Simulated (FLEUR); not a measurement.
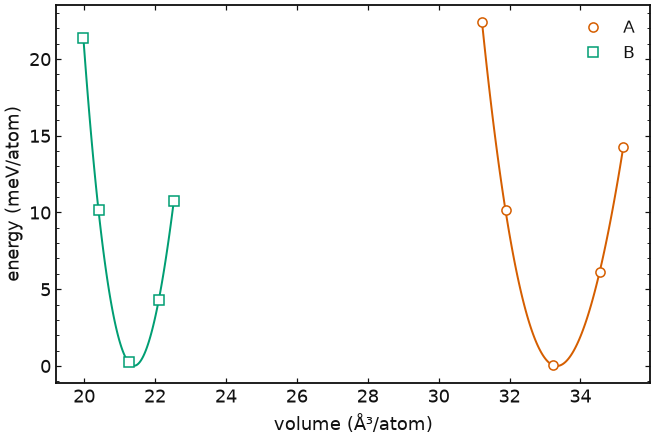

The figure compares two calculations of the energy against volume, each curve from its own zero. The first is for HgTe, space group F-43m (No. 216).

The cell holds 2 atoms.

Calculation (FLEUR MaX-R8.1 (later development tree)): all-electron LAPW DFT, no spin polarisation; energies at scaled volumes of the given cell, shape and fractions fixed, counted from the fit's minimum, third-order Birch-Murnaghan fit. Level: LDA.

- k mesh: 7×7×7
- occupations: Fermi–Dirac
- smearing width: 0.05 eV
- potentials: all electron
- program settings: basis FLAPW, kmax 4.26 1/bohr

In the second, Hg is replaced by Be on all its sites, which gives BeTe in the same structure. The second calculation uses k mesh 8×8×8.

Question: Which of A and B is the second calculation, and what did the change do?

Answer: B. The equilibrium volume falls from 33.33 to 21.41 Å³/atom (−36 %) and the bulk modulus rises from 47.8 to 63.8 GPa (+33 %).

For HgTe, limits of the calculation: spin-orbit coupling left out, heavy elements.

V0 and the bulk modulus come from third-order Birch–Murnaghan fits.
